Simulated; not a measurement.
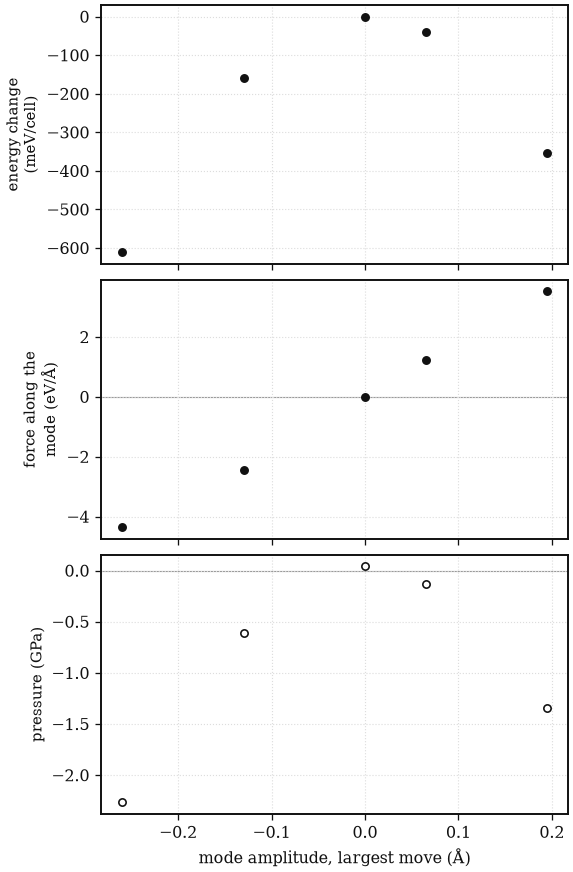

Caption: Energy change, force along the mode and pressure against mode amplitude for Ta, space group P6_322 (No. 182).

The energy falls on both sides, so the starting structure is a maximum along this path and is unstable to this distortion. The energy change is −611.8 meV/cell at mode amplitude −0.260 Å and −354.3 meV/cell at 0.195 Å; the lowest computed point is at mode amplitude −0.260 Å (−611.8 meV/cell), at the edge of the range, so the minimum may lie beyond it; the curve passes over a maximum at 0.000 Å (0.0 meV/cell). The force along the mode rises from −4.36 eV/Å at mode amplitude −0.260 Å to 3.51 eV/Å at 0.195 Å, and changes sign near 0.00 Å. The pressure goes from −2.267 GPa at mode amplitude −0.260 Å to −1.345 GPa at 0.195 Å, not monotonically, with a high of 0.040 GPa at 0.000 Å.

Computed with an electronic-structure code: a normal mode of the cell frozen into a crystal at growing amplitude, by plane-wave density functional theory with PAW datasets, free energies less that of the undisturbed cell, pressure positive in compression; scalar-relativistic. Level: PBEsol, no spin polarisation.

```
       setting                   value
   wave cutoff                  420 eV
        k mesh                 12×12×6
   occupations                Gaussian
smearing width                 0.15 eV
       k shift  (0, 0, 0) (mesh steps)
         start                 relaxed
```

Starting cell:
```yaml
crystal:
  lattice:
    - [4.97045, 0.00000, 0.00000]
    - [-2.48523, 4.30454, 0.00000]
    - [0.00000, 0.00000, 8.36837]
  atoms:
    - { symbol: Ta, position: [0.00000, 0.32317, 0.00000] }
    - { symbol: Ta, position: [0.32317, 0.00000, 0.00000] }
    - { symbol: Ta, position: [0.67683, 0.67683, 0.00000] }
    - { symbol: Ta, position: [0.00000, 0.67683, 0.50000] }
    - { symbol: Ta, position: [0.67683, 0.00000, 0.50000] }
    - { symbol: Ta, position: [0.32317, 0.32317, 0.50000] }
    - { symbol: Ta, position: [0.66667, 0.33333, 0.75000] }
    - { symbol: Ta, position: [0.33333, 0.66667, 0.25000] }
```

Displacement pattern for amplitude 1 (x, y, z for each atom, in the order of the cell):
```json
{"atom": "Ta1", "x": "-0.28", "y": "-0.22", "z": "0.94"}
{"atom": "Ta2", "x": "-0.13", "y": "-0.25", "z": "-0.69"}
{"atom": "Ta3", "x": "-0.17", "y": "-0.11", "z": "-0.25"}
{"atom": "Ta4", "x": "-0.28", "y": "-0.22", "z": "-0.94"}
{"atom": "Ta5", "x": "-0.13", "y": "-0.25", "z": "0.69"}
{"atom": "Ta6", "x": "-0.17", "y": "-0.11", "z": "0.25"}
{"atom": "Ta7", "x": "0.58", "y": "0.58", "z": "0.00"}
{"atom": "Ta8", "x": "0.58", "y": "0.58", "z": "0.00"}
```

Timing: 5 of the runs behind this (PBEsol single point; inputs of 8 atoms) needed 21 s to 2.2 min of wall time each (median 92 s), on 2 threads of Intel Xeon 6975P-C (Granite Rapids). Launch command: `dft run input.yaml --threads 2 --pin off --max-ram 5120MiB --backend cpu --events-out ev --progress --plain --runs-dir out`. The hosts were shared, and the program was a development build.
